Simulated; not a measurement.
A periodic structure is given below.

```cif
data_structure
_symmetry_space_group_name_H-M 'P 1'
_symmetry_Int_Tables_number 1
_cell_length_a 3.3161
_cell_length_b 3.8143
_cell_length_c 23.4533
_cell_angle_alpha 90.000
_cell_angle_beta 90.000
_cell_angle_gamma 115.765
_cell_volume 267.16
loop_
_atom_site_label
_atom_site_type_symbol
_atom_site_fract_x
_atom_site_fract_y
_atom_site_fract_z
_atom_site_occupancy
Cl1 Cl 0.08348 0.16696 0.31978 1
Cu1 Cu 0.47094 0.94187 0.37801 1
Cl2 Cl 0.85839 0.71678 0.43623 1
Cl3 Cl 0.55442 0.10883 0.56377 1
Cu2 Cu 0.94187 0.88374 0.62199 1
Cl4 Cl 0.32933 0.65865 0.68022 1
```

Describe what this structure looks like.

Its composition is CuCl2. Atoms per cell: 6 (2 Cu, 4 Cl). The polyhedra are CuCl4 squares; they share edges. Each Cl atom is coordinated by two Cu in a bent arrangement at 2.28 Å. Cu is linked to four Cl in a square planar arrangement at 2.28 Å. The bonds build CuCl2 chains along [100].

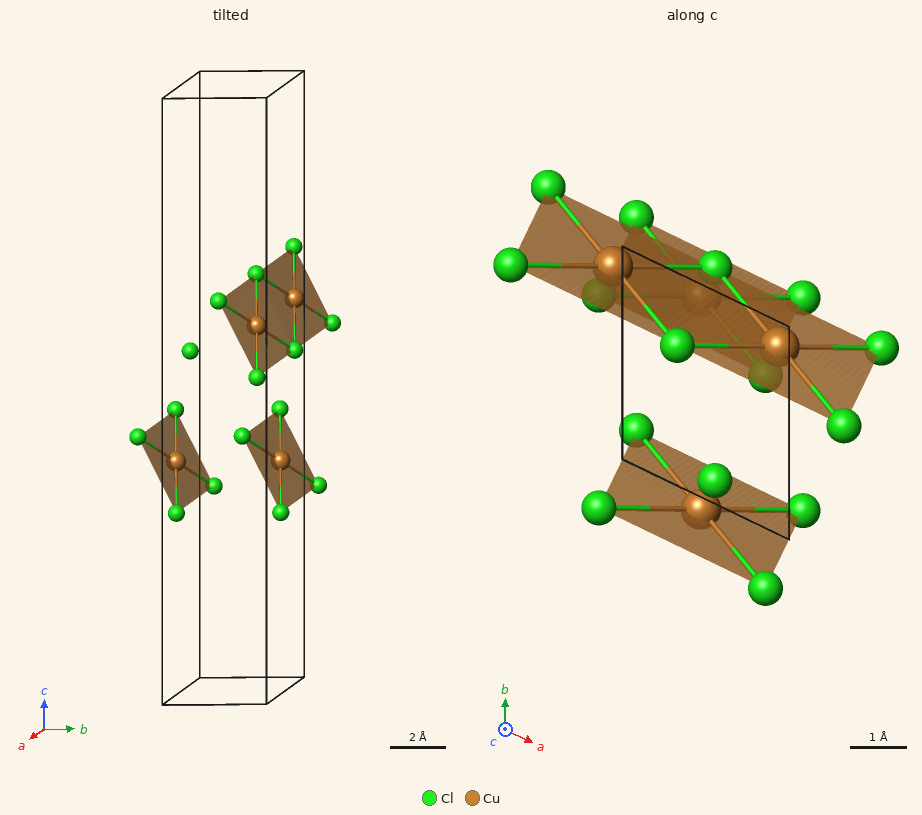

Polyhedral representation of a periodic structure, projected slightly off an axis and along the c axis. The parallelepiped is the simulation cell. Some neighbours outside the box are added.

The cell started as a structure based on an entry of the Crystallography Open Database, from which, or from its relaxed cell, a slab was cut. Earlier steps of the study may have refined or changed the cell and positions. It was run through an electronic-structure code as a DFT input.

The PBE+D3(BJ) single point behind this (6 atoms in its input) needed 4.4 min of wall time on one thread (processor not recorded). The program was a development build.
